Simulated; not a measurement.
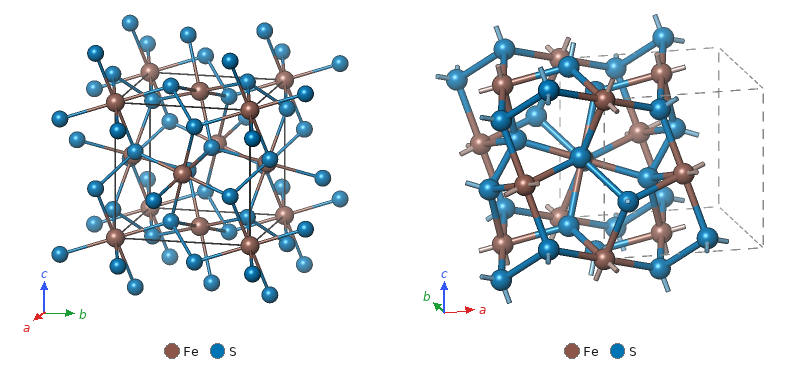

Left: the structure. Right: its underlying net. Nodes are coloured by element. Edges to nodes outside the piece are drawn as stubs.

FeS₂ (space group Pa-3, No. 205). Coordinates: coordinates from a relaxation with DFT, PBE, plane waves, PAW.

Bonds are taken as Fe–S below 2.5 Å and S–S below 2.5 Å. Atoms with one bond or none are removed and atoms with two bonds are replaced by edges, until no such atom is left.

The result is a binodal (4,6)-connected, three-periodic net: S is a 4-connected node; Fe is a 6-connected node, in the ratio 2:1. It is a single net, without interpenetration.

| node | links | point symbol | coordination sequence |
| --- | --- | --- | --- |
| S | 4 | 5⁶ | 4 18 37 70 105 |
| Fe | 6 | 5¹²·8³ | 6 18 44 68 120 |

The PBE relaxation behind this (12 atoms in its input) needed 6 s on 8 threads of AMD EPYC 7R43 (Zen 3), with a peak memory of 0.89 GiB. The host was shared, so the time is rough. The program was a development build.
